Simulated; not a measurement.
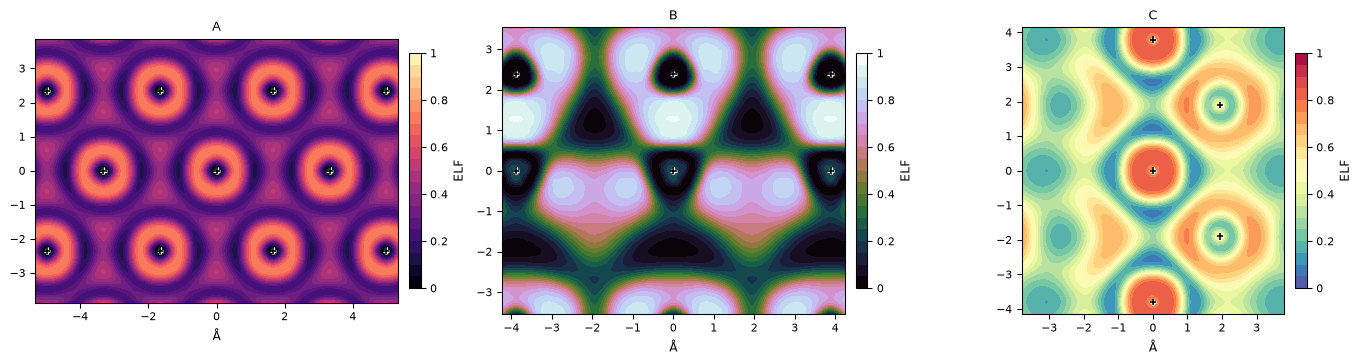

The ELF of 3 systems, each on a plane through atoms (crosses mark nuclei in the plane).

These are results of DFT PBE, scalar-relativistic, plane waves, PAW, not measurements.

System 1: HfSi, the (001) plane of the conventional cell. Space group Pnma.

```
Hf Si
1.0
     6.89674    0.00000    0.00000
     0.00000    3.79492    0.00000
     0.00000    0.00000    5.24797
Hf Si
4 4
Cartesian
  1.2120 0.9487 0.6634
  2.2364 2.8462 3.2874
  4.6603 0.9487 1.9605
  5.6848 2.8462 4.5845
  0.2975 0.9487 3.3593
  3.1509 2.8462 0.7353
  3.7458 0.9487 4.5127
  6.5993 2.8462 1.8887
```

System 2: AlP, the (010) plane of the conventional cell. Space group P6₃mc; a structure from a database of computed crystals, not necessarily the ambient phase.

```xyz
4
Lattice="3.8877 0.0000 0.0000 -1.9438 3.3668 0.0000 0.0000 0.0000 6.3807" Properties=species:S:1:pos:R:3 pbc="T T T"
Al    0.0000    2.2446    0.0003
Al    1.9439    1.1223    3.1906
P     0.0000    2.2446    2.3925
P     1.9439    1.1223    5.5829
```

System 3: Ta, the (011) plane of the calculation cell. Space group Im-3m; a structure from a database of computed crystals, not necessarily the ambient phase; computed without spin polarisation.

```
Ta
1.0
     3.31776    0.00000    0.00000
     0.00000    3.31776    0.00000
    -1.65888   -1.65888    4.98451
Ta
3
Direct
  0.00000 0.00000 0.00000
  0.33333 0.33333 0.66667
  0.66667 0.66667 0.33333
```

Match each panel to its system.

Panel A is system 3, Ta: the plane holds Ta. Ta–Ta (2.87 Å): the ELF is about 0.30 at the midpoint. Panel B is system 2, AlP: the plane holds Al and P. Al–P (2.39 Å): the ELF peaks at about 0.95 between the atoms, as expected for a covalent bond. Panel C is system 1, HfSi: the plane holds Hf and Si. Hf–Si (2.71 Å): the ELF peaks at about 0.70 in the valence shell of Si, 0.9 Å from its nucleus, and is about 0.30 at the midpoint.

Wall time of the runs: PBE cell relaxation (2 runs, 3 to 4 atoms), 10 to 65 s each on 1 to 2 threads; PBE single point (8 atoms), 2 min on 2 threads. They ran on various Arm Neoverse and Intel Xeon processors. Launch command of the longest: `dft run input.yaml --threads 2 --pin off --max-ram 5120MiB --backend cpu --events-out ev --progress --plain --runs-dir out`. This isn't a like-for-like benchmark. The hosts were shared, and the program was a development build.
